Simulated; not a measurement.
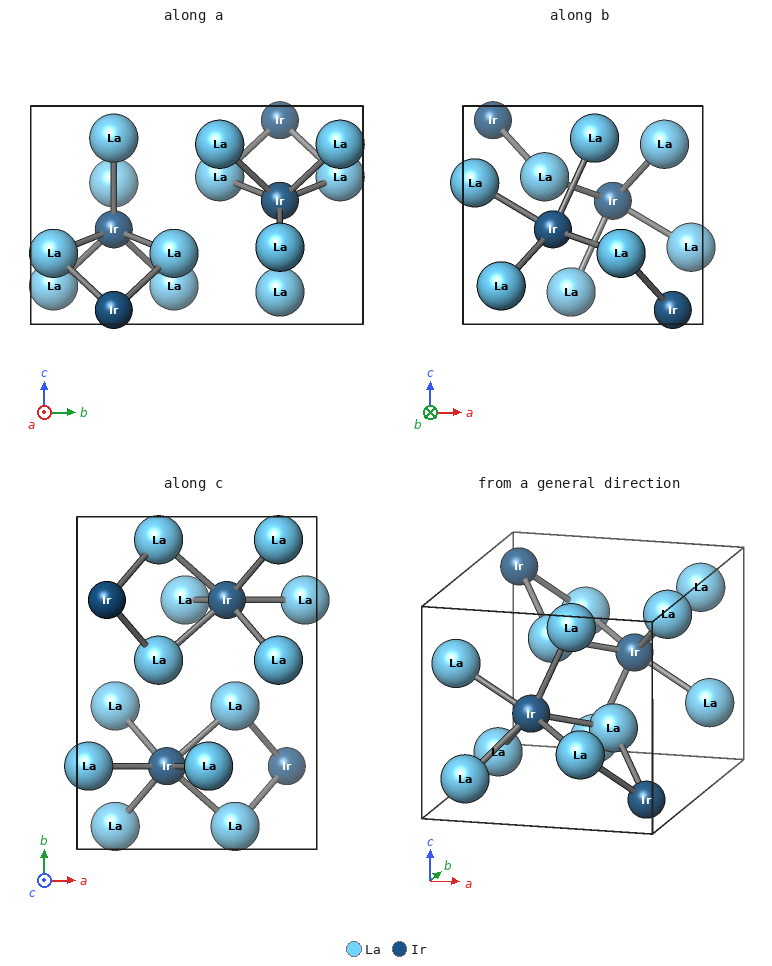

This ball-and-stick model is shown along the a axis, along the b axis, along the c axis and from a general direction. Thin lines show the conventional unit cell, with boundary atoms drawn in all their periodic places.

Connected in the drawing: Ir–La up to 3.25 Å (cut-off distances).

Q: What ratio of elements does the structure have?

A: La₃Ir. The cell holds 12 La, 4 Ir, counting shared atoms by their share.

Q: State the lattice type.

A: Primitive orthorhombic.

Q: Identify the space group.

A: Pnma (No. 62), with La on 8d, La on 4c and Ir on 4c.

Q: What does the coordination shell of Ir look like?

A: Each Ir has six La in a distorted trigonal prismatic arrangement.

Q: To which atoms is each La bonded?

A: Two Ir in a bent arrangement.

The initial geometry was a structure listed in the Materials Project. Earlier steps of the study may have refined or changed the cell and positions. The program was used for an electronic-structure calculation on it.

The run behind this (16 atoms in its input) took 3 min of wall time on one thread of Arm Neoverse V1, with a peak memory of 1.2 GiB. Command: `dft run input.yaml --threads 1 --pin off --max-ram 3072MiB --backend cpu --events-out ev --progress --plain --runs-dir out`. The host was shared, and the program was a development build.
